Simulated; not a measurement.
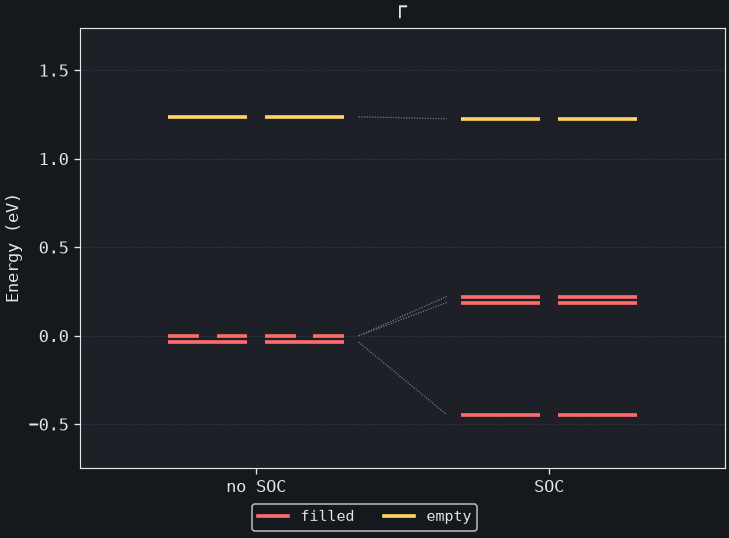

Levels at Γ, each bar one state with spin counted. Zero is the valence top without spin-orbit coupling, and the two sets are aligned on the mean of the six top valence states at Γ.

System: wurtzite AgI, space group P6_3mc (No. 186), 4 atoms in the cell; a = 4.590 Å, c = 7.520 Å (hexagonal axes). Run without spin-orbit coupling: PBEsol, all-electron LAPW, 5×5×3 k mesh, Fermi-Dirac smearing of 0.05 eV. Run with it: PBEsol, all-electron LAPW, relativistic spinors, 5×5×3 k mesh, Fermi-Dirac smearing of 0.05 eV. Neither carries moments.

**How does spin-orbit coupling change the valence top at Γ?**

Without it a twofold level lies 0.036 eV above a single one. The coupling mixes them into three pairs, the lower two 0.034 and 0.667 eV under the top one.

**What happens to the direct gaps?**

The vertical gap goes from 1.24 to 1.00 eV at Γ.

LDA, GGA and most meta-GGA functionals understate gaps.

Wall-clock times with 4 atoms in the input: PBEsol band structure, 34 s; PBEsol band structure with spin-orbit coupling, 3.4 min. They ran on 2 threads of Arm Neoverse V2. Each time covers all that its run computed. The hosts were shared, so the times are rough. The program was a development build.
